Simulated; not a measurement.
Start from this file.

```yaml
crystal:
  lattice:
    - [4.54829, 0.00000, 0.00000]
    - [0.00000, 4.54829, 0.00000]
    - [0.00000, 0.00000, 4.54829]
  atoms:
    - { symbol: Ga, position: [0.25000, 0.75000, 0.75000] }
    - { symbol: N, position: [0.00000, 0.50000, 0.50000] }
    - { symbol: Ga, position: [0.25000, 0.25000, 0.25000] }
    - { symbol: N, position: [0.00000, 0.00000, 0.00000] }
    - { symbol: Ga, position: [0.75000, 0.75000, 0.25000] }
    - { symbol: N, position: [0.50000, 0.50000, 0.00000] }
    - { symbol: Ga, position: [0.75000, 0.25000, 0.75000] }
    - { symbol: N, position: [0.50000, 0.00000, 0.50000] }
```

> What does this file describe?

Its composition is GaN. Space group F-43m (No. 216), lattice face-centred cubic. Type of structure: zinc blende (sphalerite type). Content of the cell: 4 Ga, 4 N (Z = 4). Around each Ga lie four N in a tetrahedral arrangement at 1.97 Å. N bonds to four Ga in a tetrahedral arrangement at 1.97 Å. The bonds build a three-dimensional framework.

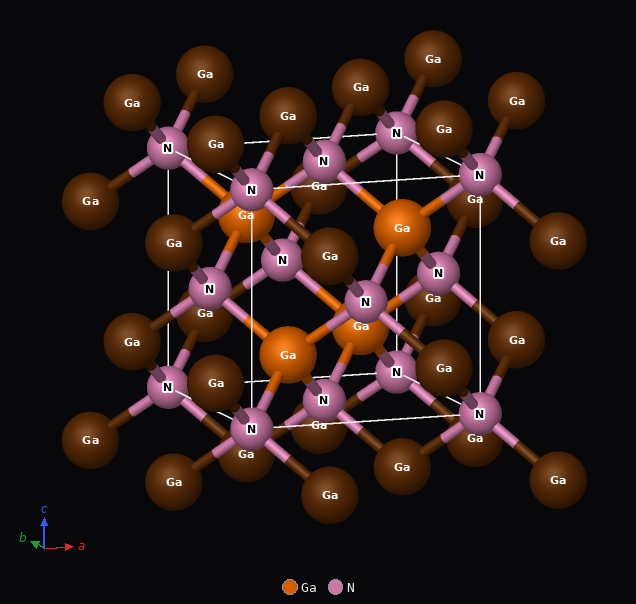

Shown here is a ball-and-stick view of the crystal, taken slightly off an axis. The parallelepiped is the conventional unit cell. The bonded neighbours beyond the faces are included, in fainter colours. Colours: gallium orange, nitrogen pink.

The model was built from a structure listed in the Materials Project. The structure drawn was relaxed with the program, DFT PBE, scalar-relativistic, plane waves, PAW.

Run time: the PBE cell relaxation behind this (2 atoms in its input) took 24 s of wall time on 2 threads of Intel Xeon 6975P-C (Granite Rapids), with a peak memory of 0.47 GiB. Command: `dft run input.yaml --threads 2 --pin off --max-ram 5120MiB --backend cpu --events-out ev --progress --plain --runs-dir out`. The host was shared with other jobs. The program was a development build.
